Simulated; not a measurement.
Input structure:

```
Mo Se
1.0
     3.47036    0.00000    0.00000
    -1.73518    3.00542    0.00000
     0.00000    0.00000   15.49671
Mo Se
2 4
Cartesian
  1.7352 1.0018 11.6225
  0.0000 2.0036 3.8742
  0.0000 2.0036 13.2433
  1.7352 1.0018 5.4950
  0.0000 2.0036 10.0017
  1.7352 1.0018 2.2534
```

### What would you see if this were drawn?

It has the composition MoSe$_{2}$. Symmetry: P6_3/mmc (No. 194), primitive hexagonal lattice. The arrangement is known as 2H molybdenite (MoS₂) type. The cell comprises 2 formula units: 2 Mo, 4 Se. The neighbours of Mo are six Se in a trigonal prismatic arrangement at 2.58 Å. Around each Se lie three Mo in a trigonal pyramidal arrangement at 2.58 Å. The contacts within bonding distance build MoSe2 layers parallel to (001).

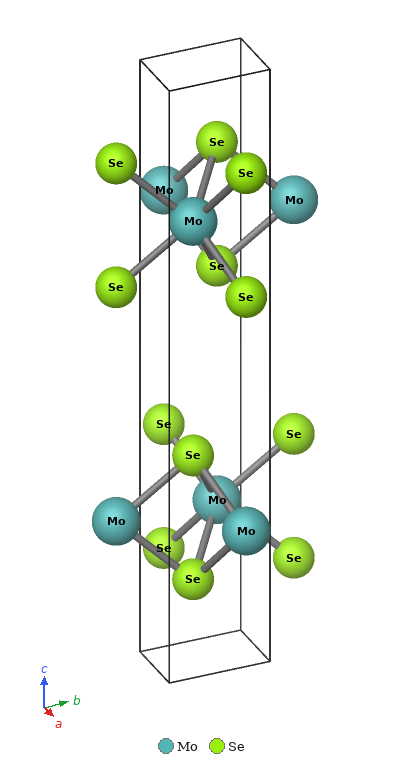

Ball-and-stick drawing of the structure, looking slightly off an axis. Thin lines show the conventional unit cell, with boundary atoms drawn in all their periodic places. The first bonded neighbours in the surrounding cells are also shown.

The model was built from a structure listed in the Materials Project. Later steps of the study changed the cell or its atoms. It was run through an electronic-structure code as a DFT input.

At this level of theory the cell isn't at rest (stretched, at -4 GPa), so its distances can differ from those at equilibrium, the more so the softer the solid.

Run time: the run behind this (6 atoms in its input, 2 SCF iterations) took 31 s of wall time on one thread of AMD EPYC 7R43 (Zen 3), with a peak memory of 0.54 GiB. The command was `dft run input.yaml --threads 1 --pin off --max-ram 2560MiB --backend cpu --events-out ev --progress --plain --runs-dir out`. The host was shared, so the time is rough. The program was a development build.
